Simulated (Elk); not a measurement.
# Run report: K2Se, density-of-states calculation

System: K2Se (Fm-3m, 3 atoms in the cell).
Method: DFT, PBE, all-electron APW+lo, Dirac cores, scalar-relativistic bands, no spin polarisation (Elk 11.2.3 (patched build)).

The structure derives from an entry of the Crystallography Open Database.

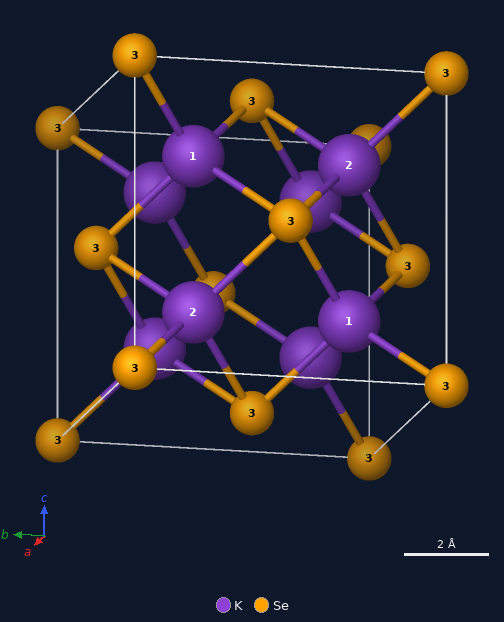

**Figure 1.** The structure as given in the input (ball-and-stick view of the cell 4 times as large as that of the calculation, set on its symmetry axes, seen at an oblique angle; atoms are numbered from 1 in the order of the input). An atom can appear more than once, as a periodic image. Near neighbours in the periodic cell (some may lie outside the picture): K has 4 Se at 3.32 Å; Se has 8 K at 3.32 Å.

Input (elk.in)
```
tasks
  0
  10

xctype
  20

rgkmax
  7.0

gmaxvr
  12.0

lmaxapw
  8

lmaxo
  6

lmaxi
  3

nrmtscf
  1.5

nempty
  10

epspot
  1e-06

epsengy
  1e-05

maxscl
  120

lradstp
  4

swidth
  0.001

sppath
  './'

avec
  0.00000000000 7.25276886631 7.25276886631
  7.25276886631 0.00000000000 7.25276886631
  7.25276886631 7.25276886631 0.00000000000

atoms
  2
  'K.in'
  2
  0.250000000000 0.250000000000 0.250000000000   0.000 0.000 0.000
  0.750000000000 0.750000000000 0.750000000000   0.000 0.000 0.000
  'Se.in'
  1
  0.000000000000 0.000000000000 0.000000000000   0.000 0.000 0.000

ngridk
  5 5 5

wplot
  150 100 1
  -0.45 0.75
```

Launched with:
```bash
OMP_NUM_THREADS=1 elk
```

Standard output
```
┌─────────────────────────────────┐
│ Elk code version 11.2.3 started │
└─────────────────────────────────┘

Info(readinput): the functional depends on the density's gradient
 twice the muffin-tin radial points are taken where nrmtscf is not given

┌──────────────────┐
│ Current task : 0 │
└──────────────────┘

Warning(gndstate): core states of species 2 leak from the muffin-tin :   0.2241081313E-02

┌───────────────────┐
│ Current task : 10 │
└───────────────────┘

Info(writedos):
 Total density of states written to TDOS.OUT

 Partial density of states written to PDOS_Sss_Aaaaa.OUT
 for all species and atoms

 Spin-quantisation axis :    0.000000000       0.000000000       1.000000000

 Eigenvalues of a random matrix symmetrised with the site
 symmetries in the Yₗₘ basis written to ELMIREP.OUT for all
 species and atoms. Degenerate eigenvalues correspond to
 irreducible representations of each site symmetry group

 Interstitial density of states written to IDOS.OUT

 Fermi energy is at zero in plots

 DOS units are states/Hartree/unit cell

┌──────────────────┐
│ Elk code stopped │
└──────────────────┘
```

INFO.OUT (set-up, first and last loops)
```
┌─────────────────────────┐
│ Elk code version 11.2.3 │
└─────────────────────────┘

All units are atomic (Hartree, Bohr, etc.)

┌─────────────────────────────────────────────────┐
│ Ground-state run starting from atomic densities │
└─────────────────────────────────────────────────┘

Lattice vectors :
   0.000000000       7.252768866       7.252768866
   7.252768866       0.000000000       7.252768866
   7.252768866       7.252768866       0.000000000

Reciprocal lattice vectors :
 -0.4331576963      0.4331576963      0.4331576963
  0.4331576963     -0.4331576963      0.4331576963
  0.4331576963      0.4331576963     -0.4331576963

Unit cell volume      :    763.0298148
Brillouin zone volume :   0.3250858730

Muffin-tin inner radius fraction :   0.1000000000E-01

Nuclei treated as point charges

Species : 1 (K)
 parameters loaded from : K.in
 name : potassium
 nuclear charge    :   -19.00000000
 electronic charge :    19.00000000
 atomic mass :    71271.84090
 muffin-tin radius :    2.640000000
 number of radial points in muffin-tin :    749
 inner part over the whole radius :   0.9932959291E-02
 number on inner part of muffin-tin    :    533
 approximate nuclear radius :   0.6514746337E-04
 number of mesh points to nuclear radius :    252
 atomic positions (lattice), magnetic fields (Cartesian) :
  1 :   0.25000000  0.25000000  0.25000000    0.00000000  0.00000000  0.00000000
  2 :  -0.25000000 -0.25000000 -0.25000000    0.00000000  0.00000000  0.00000000

Species : 2 (Se)
 parameters loaded from : Se.in
 name : selenium
 nuclear charge    :   -34.00000000
 electronic charge :    34.00000000
 atomic mass :    143935.2749
 muffin-tin radius :    2.640000000
 number of radial points in muffin-tin :    749
 inner part over the whole radius :   0.9962213402E-02
 number on inner part of muffin-tin    :    537
 approximate nuclear radius :   0.7785908700E-04
 number of mesh points to nuclear radius :    269
 atomic positions (lattice), magnetic fields (Cartesian) :
  1 :   0.00000000  0.00000000  0.00000000    0.00000000  0.00000000  0.00000000

Total number of atoms per unit cell :    3
Total muffin-tin volume :    231.2180023
 ratio of muffin-tin to unit cell volume :   0.3030261699

Spin treatment :
 spin-unpolarised

Number of Bravais lattice symmetries :   48
Number of crystal symmetries         :   48
Crystal has inversion symmetry
Real symmetric eigensolver will be used

k-point grid :      5     5     5
k-point offset :    0.000000000       0.000000000       0.000000000
k-point set is reduced with full crystal symmetry group
Total number of k-points :       10

Muffin-tin radius times maximum |G+k| :    7.000000000
 using average radius
Maximum |G+k| for APW functions       :    2.651515152
Maximum (1/2)|G+k|²                   :    3.515266299
Maximum |G| for potential and density :    12.00000000
Constant for pseudocharge density :    8
 order of it for each species :   15  15
 order of it for pair densities of each species (exact exchange by exxq0 0: 15) :   10  10
Radial integration step length :    4

G-vector grid sizes :     40    40    40
Number of G-vectors :    22219

Maximum angular momentum used for
 APW functions            :    8
 outer part of muffin-tin :    6
 inner part of muffin-tin :    3

Total nuclear charge    :   -72.00000000
Total core charge       :    48.00000000
Total valence charge    :    24.00000000
Total excess charge     :    0.000000000
Total electronic charge :    72.00000000

Effective Wigner radius, rₛ :    1.362615947

Number of empty states         :     30
Total number of valence states :     43
Total number of core states    :     48

Third-order local-orbitals added for an l without core states : T
Total number of local-orbitals :     46

Exchange-correlation functional :     20     0     0
 Perdew-Burke-Ernzerhof, Phys. Rev. Lett. 77, 3865 (1996)
 gradient requirement :    1
 generalised gradient approximation (GGA)

Smearing type :    3
 Fermi-Dirac
Smearing width :   0.1000000000E-02
Effective electronic temperature (K) :    315.7750248

Mixing type :    3
 Broyden mixing, J. Phys. A: Math. Gen. 17, L317 (1984)

Kohn-Sham potential initialised from atomic data

┌──────────────────────────────┐
│ Self-consistent loop started │
└──────────────────────────────┘

┌─────────────────┐
│ Loop number : 1 │
└─────────────────┘

Energies :
 Fermi                       :    -0.86776505896724E-01
 sum of occupied eigenvalues :     -2114.8636582123
 electron kinetic            :      3702.0607419359
 core electron kinetic       :      3615.2221087253
 Coulomb                     :     -7181.9189859379
 Coulomb potential           :     -5604.9959747959
 nuclear-nuclear             :     -395.34420835246
 electron-nuclear            :     -7975.8229489671
 Hartree                     :      1189.2481713817
 Madelung                    :     -4379.4209985400
 xc potential                :     -211.92842535235
 exchange                    :     -151.96080135044
 correlation                 :     -3.1751717716787
 electron entropic           :    -0.24732137251908E-11
 total energy                :     -3634.9942171241

Charges :
 core                        :    48.00000000
 valence                     :    24.00000000
 interstitial                :    2.939053806
 muffin-tins (core leakage)
  species : 1 (K)
   atom 1                    :    17.77749124     ( -0.7490310860E-06)
   atom 2                    :    17.77749124     ( -0.7490310860E-06)
  species : 2 (Se)
   atom 1                    :    33.50596370     (  0.2175476369E-02)
 total in muffin-tins        :    69.06094619
 total calculated charge     :    71.99784709
 total charge                :    72.00000000
 error                       :   0.2152909718E-02

┌─────────────────┐
│ Loop number : 2 │
└─────────────────┘

Energies :
 Fermi                       :    -0.85224403198816E-01
 sum of occupied eigenvalues :     -2114.7673496497
 electron kinetic            :      3701.5803558995
 core electron kinetic       :      3614.8543342829
 Coulomb                     :     -7181.8853685242
 Coulomb potential           :     -5605.0478430813
 nuclear-nuclear             :     -395.34420835246
 electron-nuclear            :     -7975.7021036530
 Hartree                     :      1189.1609434813
 Madelung                    :     -4379.3614469835
 xc potential                :     -211.29986246793
 exchange                    :     -151.95769990905
 correlation                 :     -3.1751232595843
 electron entropic           :    -0.24732546547205E-11
 total energy                :     -3635.4378357933

Charges :
 core                        :    48.00000000
 valence                     :    24.00000000
 interstitial                :    2.944439162
 muffin-tins (core leakage)
  species : 1 (K)
   atom 1                    :    17.77851053     ( -0.7490319032E-06)
   atom 2                    :    17.77851053     ( -0.7490319032E-06)
  species : 2 (Se)
   atom 1                    :    33.49853978     (  0.2179439040E-02)
 total in muffin-tins        :    69.05556084
 total calculated charge     :    71.99784314
 total charge                :    72.00000000
 error                       :   0.2156861592E-02

RMS change in Kohn-Sham potential (target) :   0.3192786109     (  0.1000000000E-05)
Absolute change in total energy (target)   :   0.4436186692     (  0.1000000000E-04)

[... loops left out ...]

┌──────────────────┐
│ Loop number : 15 │
└──────────────────┘

Energies :
 Fermi                       :     0.34082929795405E-01
 sum of occupied eigenvalues :     -2107.5547068458
 electron kinetic            :      3700.9417111230
 core electron kinetic       :      3614.6172110695
 Coulomb                     :     -7180.5462589419
 Coulomb potential           :     -5607.2743811393
 nuclear-nuclear             :     -395.34420835246
 electron-nuclear            :     -7970.6880252678
 Hartree                     :      1185.4859746784
 Madelung                    :     -4376.9090683723
 xc potential                :     -201.22203682947
 exchange                    :     -151.83257148773
 correlation                 :     -3.1736451124881
 electron entropic           :    -0.24685148675218E-11
 total energy                :     -3634.6107644192

Charges :
 core                        :    48.00000000
 valence                     :    24.00000000
 interstitial                :    3.202382085
 muffin-tins (core leakage)
  species : 1 (K)
   atom 1                    :    17.83609207     ( -0.7489531644E-06)
   atom 2                    :    17.83609207     ( -0.7489531644E-06)
  species : 2 (Se)
   atom 1                    :    33.12543378     (  0.2241080727E-02)
 total in muffin-tins        :    68.79761791
 total calculated charge     :    71.99778085
 total charge                :    72.00000000
 error                       :   0.2219154136E-02

RMS change in Kohn-Sham potential (target) :   0.2153831342E-06 (  0.1000000000E-05)
Absolute change in total energy (target)   :   0.7189122698E-05 (  0.1000000000E-04)

Convergence targets achieved

┌──────────────────┐
│ Loop number : 16 │
└──────────────────┘

Energies :
 Fermi                       :     0.34082916067393E-01
 sum of occupied eigenvalues :     -2107.5547072813
 electron kinetic            :      3700.9417130107
 core electron kinetic       :      3614.6172135845
 Coulomb                     :     -7180.5462611565
 Coulomb potential           :     -5607.2743842136
 nuclear-nuclear             :     -395.34420835246
 electron-nuclear            :     -7970.6880267522
 Hartree                     :      1185.4859739481
 Madelung                    :     -4376.9090690497
 xc potential                :     -201.22203607839
 exchange                    :     -151.83257147288
 correlation                 :     -3.1736451117212
 electron entropic           :    -0.24685148675218E-11
 total energy                :     -3634.6107647304

Charges :
 core                        :    48.00000000
 valence                     :    24.00000000
 interstitial                :    3.202382156
 muffin-tins (core leakage)
  species : 1 (K)
   atom 1                    :    17.83609203     ( -0.7489533669E-06)
   atom 2                    :    17.83609203     ( -0.7489533669E-06)
  species : 2 (Se)
   atom 1                    :    33.12543378     (  0.2241081313E-02)
 total in muffin-tins        :    68.79761784
 total calculated charge     :    71.99778085
 total charge                :    72.00000000
 error                       :   0.2219154763E-02

┌──────────────────────────────┐
│ Self-consistent loop stopped │
└──────────────────────────────┘

Warning : core states of species 2 leak from the muffin-tin :   0.2241081313E-02

Wrote STATE.OUT
```

File EVALCORE.OUT
```
Species :    1 (K), atom :    1
 n =  1, l =  0, k =  1 :   -129.1890498
 n =  2, l =  0, k =  1 :   -12.74930947
 n =  2, l =  1, k =  1 :   -10.12695019
 n =  2, l =  1, k =  2 :   -10.02066298

Species :    1 (K), atom :    2
 n =  1, l =  0, k =  1 :   -129.1890498
 n =  2, l =  0, k =  1 :   -12.74930947
 n =  2, l =  1, k =  1 :   -10.12695019
 n =  2, l =  1, k =  2 :   -10.02066298

Species :    2 (Se), atom :    1
 n =  1, l =  0, k =  1 :   -459.0890060
 n =  2, l =  0, k =  1 :   -58.72260737
 n =  2, l =  1, k =  1 :   -52.64610721
 n =  2, l =  1, k =  2 :   -51.11144883
 n =  3, l =  0, k =  1 :   -7.529893458
 n =  3, l =  1, k =  1 :   -5.452165297
 n =  3, l =  1, k =  2 :   -5.236356450
 n =  3, l =  2, k =  2 :   -1.657857838
 n =  3, l =  2, k =  3 :   -1.624999473
```

File LINENGY.OUT
```
Species : 1 (K), atom : 1
 APW functions :
  l = 0, energy derivative = 0 :   0.1500000000
  l = 1, energy derivative = 0 :   0.1500000000
  l = 2, energy derivative = 0 :   0.1500000000
  l = 3, energy derivative = 0 :   0.1500000000
  l = 4, energy derivative = 0 :   0.1500000000
  l = 5, energy derivative = 0 :   0.1500000000
  l = 6, energy derivative = 0 :   0.1500000000
  l = 7, energy derivative = 0 :   0.1500000000
  l = 8, energy derivative = 0 :   0.1500000000
 local-orbital functions :
  l.o. = 1, l = 0, energy derivative = 0 :   0.1500000000
  l.o. = 1, l = 0, energy derivative = 1 :   0.1500000000
  l.o. = 2, l = 1, energy derivative = 0 :   0.1500000000
  l.o. = 2, l = 1, energy derivative = 1 :   0.1500000000
  l.o. = 3, l = 0, energy derivative = 0 :   0.1500000000
  l.o. = 3, l = 0, energy derivative = 0 :   -1.063064986
  l.o. = 4, l = 1, energy derivative = 0 :   0.1500000000
  l.o. = 4, l = 1, energy derivative = 0 :  -0.4437258750
  l.o. = 5, l = 2, energy derivative = 0 :   0.3000000000
  l.o. = 5, l = 2, energy derivative = 1 :   0.3000000000
  l.o. = 6, l = 2, energy derivative = 0 :   0.3000000000
  l.o. = 6, l = 2, energy derivative = 1 :   0.3000000000
  l.o. = 6, l = 2, energy derivative = 2 :   0.3000000000

Species : 1 (K), atom : 2
 APW functions :
  l = 0, energy derivative = 0 :   0.1500000000
  l = 1, energy derivative = 0 :   0.1500000000
  l = 2, energy derivative = 0 :   0.1500000000
  l = 3, energy derivative = 0 :   0.1500000000
  l = 4, energy derivative = 0 :   0.1500000000
  l = 5, energy derivative = 0 :   0.1500000000
  l = 6, energy derivative = 0 :   0.1500000000
  l = 7, energy derivative = 0 :   0.1500000000
  l = 8, energy derivative = 0 :   0.1500000000
 local-orbital functions :
  l.o. = 1, l = 0, energy derivative = 0 :   0.1500000000
  l.o. = 1, l = 0, energy derivative = 1 :   0.1500000000
  l.o. = 2, l = 1, energy derivative = 0 :   0.1500000000
  l.o. = 2, l = 1, energy derivative = 1 :   0.1500000000
  l.o. = 3, l = 0, energy derivative = 0 :   0.1500000000
  l.o. = 3, l = 0, energy derivative = 0 :   -1.063064986
  l.o. = 4, l = 1, energy derivative = 0 :   0.1500000000
  l.o. = 4, l = 1, energy derivative = 0 :  -0.4437258750
  l.o. = 5, l = 2, energy derivative = 0 :   0.3000000000
  l.o. = 5, l = 2, energy derivative = 1 :   0.3000000000
  l.o. = 6, l = 2, energy derivative = 0 :   0.3000000000
  l.o. = 6, l = 2, energy derivative = 1 :   0.3000000000
  l.o. = 6, l = 2, energy derivative = 2 :   0.3000000000

Species : 2 (Se), atom : 1
 APW functions :
  l = 0, energy derivative = 0 :   0.1500000000
  l = 1, energy derivative = 0 :   0.1500000000
  l = 2, energy derivative = 0 :   0.1500000000
  l = 3, energy derivative = 0 :   0.1500000000
  l = 4, energy derivative = 0 :   0.1500000000
  l = 5, energy derivative = 0 :   0.1500000000
  l = 6, energy derivative = 0 :   0.1500000000
  l = 7, energy derivative = 0 :   0.1500000000
  l = 8, energy derivative = 0 :   0.1500000000
 local-orbital functions :
  l.o. = 1, l = 0, energy derivative = 0 :   0.1500000000
  l.o. = 1, l = 0, energy derivative = 1 :   0.1500000000
  l.o. = 2, l = 1, energy derivative = 0 :   0.1500000000
  l.o. = 2, l = 1, energy derivative = 1 :   0.1500000000
  l.o. = 3, l = 2, energy derivative = 0 :   0.1500000000
  l.o. = 3, l = 2, energy derivative = 1 :   0.1500000000
  l.o. = 4, l = 0, energy derivative = 0 :   0.1500000000
  l.o. = 4, l = 0, energy derivative = 0 :  -0.2807077939
```

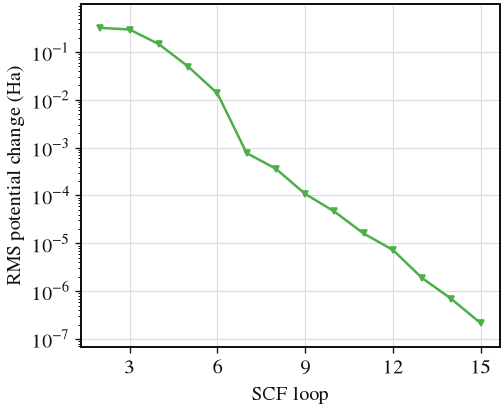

**Figure 2.** Convergence of the self-consistent field: RMS potential change against the SCF loop. The residual falls at every step.

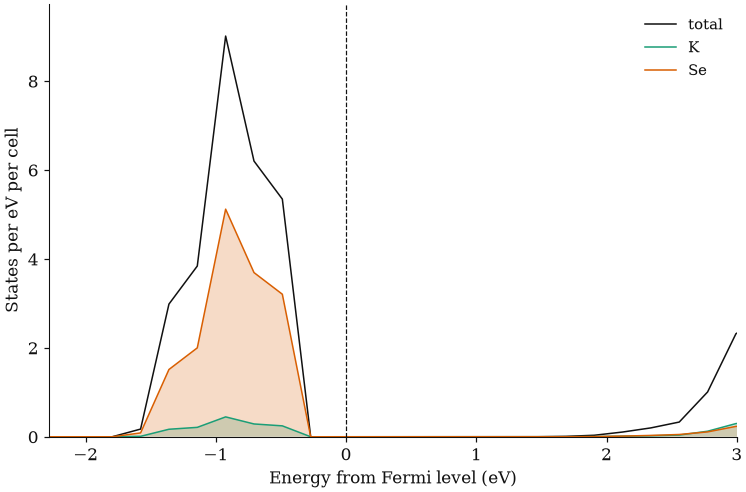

**Figure 3.** Density of states (resolved by atom and angular momentum inside the muffin-tin spheres), with energies from the Fermi level.

Results in brief

```json
{"quantity": "outcome", "value": "converged"}
{"quantity": "space group (tolerance 0.01 Å)", "value": "Fm-3m (225)"}
{"quantity": "total energy", "value": "−3634.610765 hartree"}
{"quantity": "Fermi energy", "value": "0.034083 hartree"}
{"quantity": "hardware", "value": "1 thread of AMD EPYC (Zen 5), 32 GiB of memory available, shared host"}
{"quantity": "wall time", "value": "12 s"}
{"quantity": "peak memory", "value": "0.08 GiB"}
```

Notes

Warnings of the run: core states of species 2 leak from the muffin-tin.
